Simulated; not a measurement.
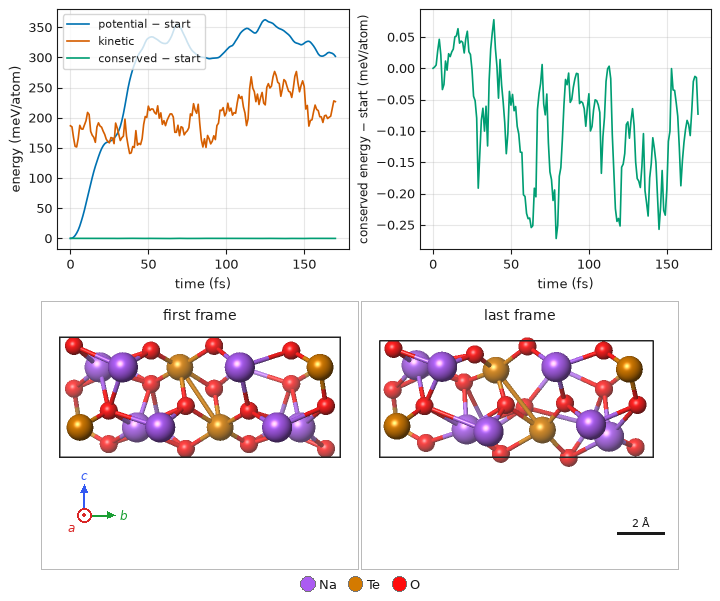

Molecular dynamics of Na2TeO4 with a Na vacancy (27 atoms in the cell), 170 fs long. The picture is a ball-and-stick view of the simulation cell, seen along the a axis. Bonds to atoms that aren't drawn are left out.

Theory: DFT PBE, scalar-relativistic, plane waves, PAW. Settings: plane-wave cutoff 420 eV; k-point mesh 2 × 1 × 2; Fermi-Dirac smearing 0.05 eV; low-accuracy preset; Langevin thermostat and barostat (NPT); set temperature 1500 K; time step 1 fs; friction 0.05 per fs; target pressure 20 GPa.

Input file:
```yaml
accuracy: low
crystal:
  lattice:
    - [5.706469, 0.0, 0.0]
    - [0.0, 12.127435, 0.0]
    - [0.0, 0.0, 5.200422]
  atoms:
    - { symbol: Na, position: [0.0, 0.6419525, 0.75] }
    - { symbol: Na, position: [0.5, 0.8580475, 0.25] }
    - { symbol: Na, position: [0.0, 0.3580475, 0.25] }
    - { symbol: Na, position: [0.5, 0.1419525, 0.75] }
    - { symbol: Na, position: [0.0, 0.2248096, 0.75] }
    - { symbol: Na, position: [0.5, 0.2751904, 0.25] }
    - { symbol: Na, position: [0.0, 0.7751904, 0.25] }
    - { symbol: Te, position: [0.0, 0.9282716, 0.75] }
    - { symbol: Te, position: [0.5, 0.5717284, 0.25] }
    - { symbol: Te, position: [0.0, 0.0717284, 0.25] }
    - { symbol: Te, position: [0.5, 0.4282716, 0.75] }
    - { symbol: O, position: [0.2969565, 0.6744313, 0.1111548] }
    - { symbol: O, position: [0.2030435, 0.8255687, 0.6111548] }
    - { symbol: O, position: [0.7969565, 0.8255687, 0.8888452] }
    - { symbol: O, position: [0.7030435, 0.6744313, 0.3888452] }
    - { symbol: O, position: [0.7030435, 0.3255687, 0.8888452] }
    - { symbol: O, position: [0.7969565, 0.1744313, 0.3888452] }
    - { symbol: O, position: [0.2030435, 0.1744313, 0.1111548] }
    - { symbol: O, position: [0.2969565, 0.3255687, 0.6111548] }
    - { symbol: O, position: [0.3202701, 0.4494567, 0.071833] }
    - { symbol: O, position: [0.1797299, 0.0505433, 0.571833] }
    - { symbol: O, position: [0.8202701, 0.0505433, 0.928167] }
    - { symbol: O, position: [0.6797299, 0.4494567, 0.428167] }
    - { symbol: O, position: [0.3202701, 0.5505433, 0.571833] }
    - { symbol: O, position: [0.1797299, 0.9494567, 0.071833] }
    - { symbol: O, position: [0.8202701, 0.9494567, 0.428167] }
    - { symbol: O, position: [0.6797299, 0.5505433, 0.928167] }
basis:
  ecutwfc: 420.0
kpoints:
  mp_grid: { grid: [2, 1, 2] }
hamiltonian:
  xc: pbe
scf:
  occupations: { method: fermi_dirac, width: 0.05 }
  lower_state_search: "off"
md:
  timestep: 1
  n_steps: 170
  ensemble: npt_langevin
  temperature: 1500.0
  initial_velocities: maxwell_boltzmann
  seed: 118117
  friction: 0.05
  pressure: 20.0
  fix_cell: [angles]
```

Command:
```bash
dft run input.yaml --threads 2 --pin off --max-ram 5120MiB --backend cpu --events-out ev --progress --plain --runs-dir out
```

### Is this trajectory numerically sound?

The conserved quantity stays between −0.27 and 0.078 meV per atom of its start. A straight-line fit has a slope that amounts to −0.13 meV per atom over 170 fs (under 0.1 % of the mean kinetic energy), and the ripple about it is 0.2 % of the kinetic energy's fluctuation. With a drift under 2 % and a ripple under 7 %, the integration is accurate. The mean temperature in the second half is 1713 K (standard deviation 239 K). The potential energy in the second half lies on average 326 meV per atom above the first frame. The mean pressure there is 22.8 GPa. The volume ends −11.7 % from the start.

Limits of the set-up: the cell has an odd number of electrons but was run without spin polarisation; the k-point mesh may be coarse for a cell with partly filled bands; the program's low-accuracy preset was used; the periodic images lie only 5.2 Å apart, so the values are limited by the cell's size.

The run took 21 min on 2 threads of Arm Neoverse V1, with other jobs on the host, peak memory 1 GiB.
